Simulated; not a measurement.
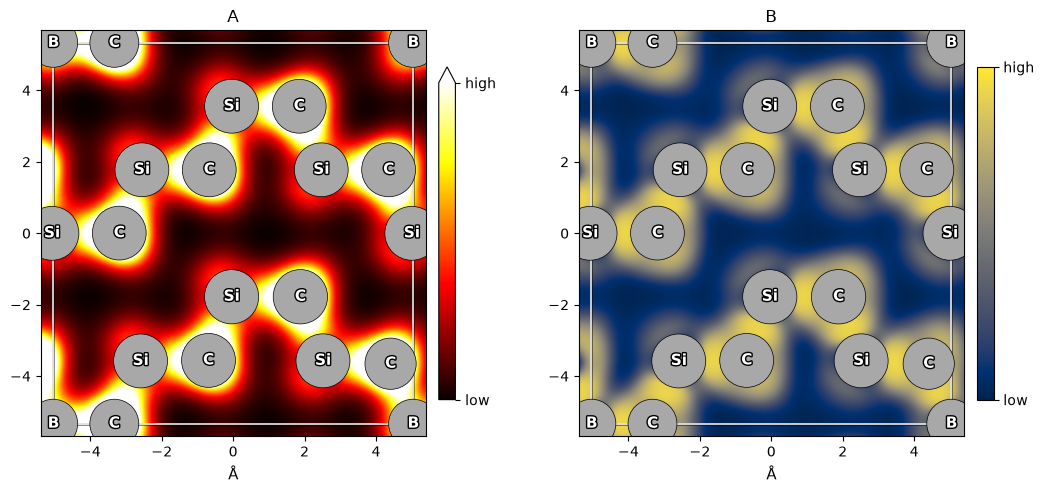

Si15BC16 (cell with a defect): 2 fields on the (110) plane of the calculation cell, with unlabelled colour scales. Grey discs cover the atomic cores.

The program warned that a starting moment wasn't kept; spin-polarised, but the moments vanished.

Method: DFT PBEsol, scalar-relativistic, plane waves, PAW.

```
B Si C
1.0
     3.07804   -5.33132    0.00000
    -6.15607    0.00000    0.00000
     0.00000    0.00000  -10.07570
B Si C
1 15 16
Direct
  0.33403 0.16612 0.06632
  0.83393 0.16600 0.06279
  0.33414 0.66622 0.06279
  0.83389 0.66627 0.06277
  0.16772 0.33243 0.56196
  0.66652 0.33242 0.56197
  0.16772 0.83362 0.56197
  0.66731 0.83283 0.56204
  0.00475 0.00149 0.30908
  0.49867 0.00148 0.30910
  0.00068 0.49947 0.31283
  0.49866 0.49540 0.30908
  0.00066 0.49950 0.81117
  0.49909 0.49638 0.81592
  0.00376 0.00105 0.81592
  0.49904 0.00110 0.81594
  0.33400 0.16614 0.23611
  0.83444 0.16703 0.24987
  0.33312 0.66571 0.24987
  0.83443 0.66572 0.24986
  0.16755 0.33259 0.74995
  0.66685 0.33261 0.74996
  0.16753 0.83329 0.74996
  0.66729 0.83285 0.75316
  0.50013 0.00001 0.49787
  0.00165 0.00001 0.49787
  0.50013 0.49849 0.49787
  0.00064 0.49951 0.49992
  0.01908 0.00870 0.00377
  0.49143 0.00872 0.00380
  0.00066 0.49949 0.99843
  0.49145 0.48107 0.00378
```

Which field does each panel show? The fields are: electron localisation function and valence pseudo-density.

Answer. Panel A: valence pseudo-density. Panel B: electron localisation function. From the grid: B–C (1.71 Å): the density is about 1 e/Å³ at the midpoint; the ELF peaks at about 0.95 between the atoms. Si–C (1.89 Å): the density is about 0.88 e/Å³ at the midpoint; the ELF peaks at about 0.95 between the atoms.

Cost: the PBEsol relaxation behind this (32 atoms in its input) took 63 s of wall time on 4 threads of AMD EPYC (Zen 3), with a peak memory of 1.3 GiB. The command was `dft run input.yaml --threads 4 --pin off --max-ram 8192MiB --backend cpu --events-out ev --progress --plain --runs-dir out`. The host was shared, so the time is rough. The program was a development build.
